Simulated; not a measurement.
Input of the run:

```
crystal:
  lattice:
    - [2.7251696198, 0.0, 0.0]
    - [-1.3625848099, 2.3600661203, 0.0]
    - [0.0, 0.0, 4.7068056324]
  atoms:
    - { symbol: Pt, position: [0.6666666667, 0.3333333333, 0.75] }
    - { symbol: Pt, position: [0.3333333333, 0.6666666667, 0.25] }
basis:
  ecutwfc: 420
kpoints:
  mp_grid: { grid: [18, 18, 10] }
  band_path:
    path:
      - [[0.0, 0.0, 0.0], [0.5, 0.0, 0.0], [0.33333333, 0.33333333, 0.0], [0.0, 0.0, 0.0], [0.0, 0.0, 0.5], [0.5, 0.0, 0.5], [0.33333333, 0.33333333, 0.5], [0.0, 0.0, 0.5]]
      - [[0.5, 0.0, 0.5], [0.5, 0.0, 0.0]]
      - [[0.33333333, 0.33333333, 0.5], [0.33333333, 0.33333333, 0.0]]
    npoints: 14
hamiltonian:
  xc: pbesol
scf:
  occupations: { method: gaussian, width: 0.1 }
  n_extra_bands: 6
output:
  forces: true
  stress: true
  eigenvalues: true
  populations: true
  dos: { projected: true, de: 0.02, nscf_kmesh: { grid: [27, 27, 15] } }
  bader: true
  write_density: true
  write_potential: true
  elf: true
  volumetric_format: npy
```

Run as:
```bash
dft run input.yaml --threads 1 --pin off --max-ram 2560MiB --backend cpu --events-out ev --progress --plain --runs-dir out
```

Predict the main features of the band structure and density of states. The path is Γ–M–K–Γ–A–L–H–A|L–M|H–K.

A metal: 5 bands cross the Fermi level along this path. Bands cross the Fermi level on Γ–M, M–K, K–Γ, A–L, L–H, H–A and L–M, and not on Γ–A and H–K. At K the nearest levels lie 0.73 eV below and 4.48 eV above the Fermi level. The density of states at the Fermi level is about 3.6 per eV and cell (mean within 0.25 eV), or 1.8 per atom.

Spin-orbit coupling is left out, which matters for Pt. The run has no spin polarisation, and a density of states this high at the Fermi level may favour a magnetic state.

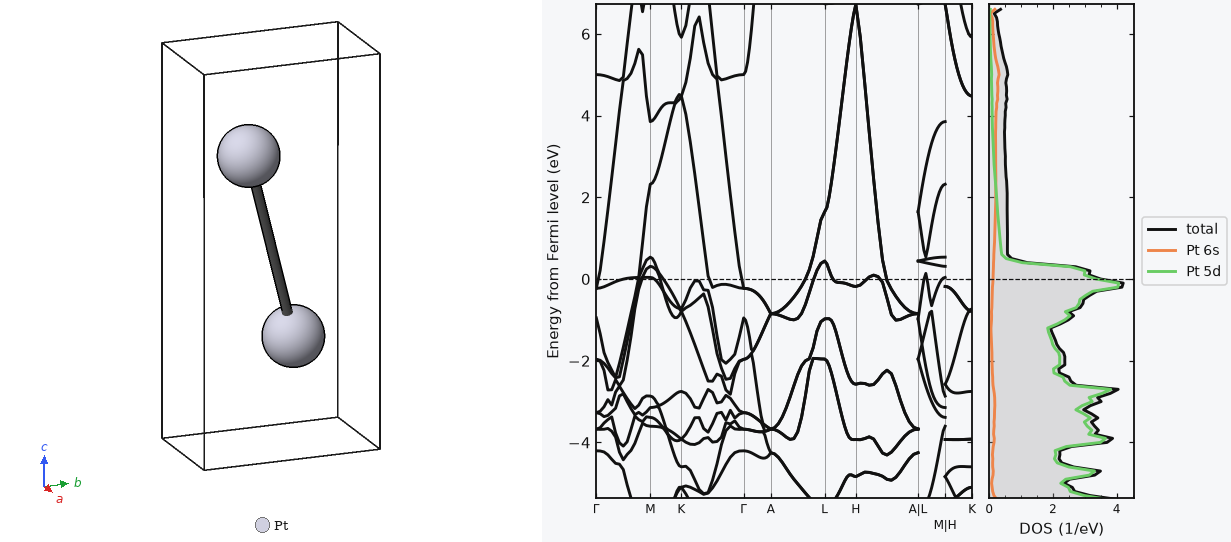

Band structure and density of states, beside the structure. Energies are counted from the Fermi level. The partial curves are projected on Löwdin-orthogonalised atomic shells; they sum to less than the total at higher energies, where shells without a projector contribute.

Time and hardware: the PBEsol single point behind this (2 atoms in its input) needed 33 s (wall time) on one thread of Intel Xeon Platinum 8488C (Sapphire Rapids), with a peak memory of 0.53 GiB. The host was shared, so the time is rough. The program was a development build.
